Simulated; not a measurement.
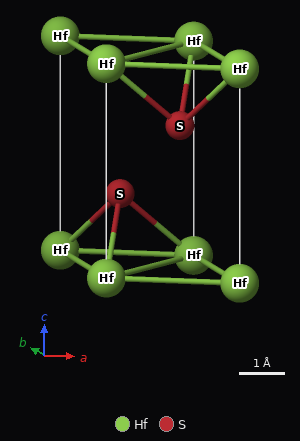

Normal modes of a crystal of HfS2 relaxed at 50 GPa, space group P-3m1 (No. 164), at the zone centre. The picture is a ball-and-stick view of the cell of the calculation, seen slightly off an axis.

All numbers below come from DFT LDA, scalar-relativistic, plane waves, PAW.

Input
```yaml
crystal:
  lattice:
    - [3.0718225311, 0.0, 0.0]
    - [-1.5359112656, 2.6602763479, 0.0]
    - [0.0, 0.0, 4.9866116262]
  atoms:
    - { symbol: Hf, position: [0.0, 0.0, 0.0] }
    - { symbol: S, position: [0.6666666667, 0.3333333333, 0.6842090035] }
    - { symbol: S, position: [0.3333333333, 0.6666666667, 0.3157909965] }
basis:
  ecutwfc: 420
kpoints:
  mp_grid: { grid: [18, 18, 8] }
hamiltonian:
  xc: lda
scf:
  occupations: { method: fermi_dirac, width: 0.15 }
output:
  eigenvalues: true
phonons:
  method: dfpt
  eigenvectors: true
```

Run as
```bash
dft run input.yaml --threads 1 --pin off --max-ram 3072MiB --backend cpu --events-out ev --progress --plain --runs-dir out
```

The frequencies depend somewhat on the k-mesh and the smearing.

Give the spectrum at this point.

The calculation's cell holds 3 atoms, so there are 6 optical modes, in 4 levels. The optical modes span E_u + E_g + A₂u + A₁g. No level is unstable.

```json
{"level": "1", "symmetry": "E_u", "frequency (cm⁻¹)": "247", "activity": "infrared-active"}
{"level": "2", "symmetry": "E_g", "frequency (cm⁻¹)": "286", "activity": "Raman-active"}
{"level": "3", "symmetry": "A₂u", "frequency (cm⁻¹)": "433", "activity": "infrared-active"}
{"level": "4", "symmetry": "A₁g", "frequency (cm⁻¹)": "482", "activity": "Raman-active"}
```

In this calculation the crystal has no gap, so free carriers would screen its infrared response.

The modes drawn as arrows (one member of each degenerate set):

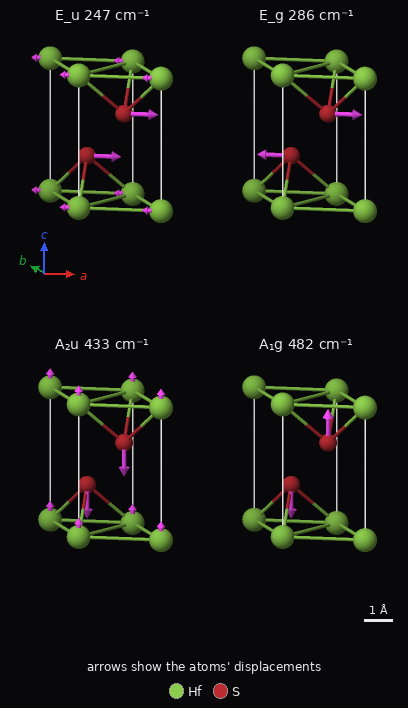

Cost: the LDA phonon run behind this took 2.7 min of wall time on one thread of Intel Xeon 6975P-C (Granite Rapids), with a peak memory of 2 GiB. The host was shared, so the time is rough. The program was a development build.
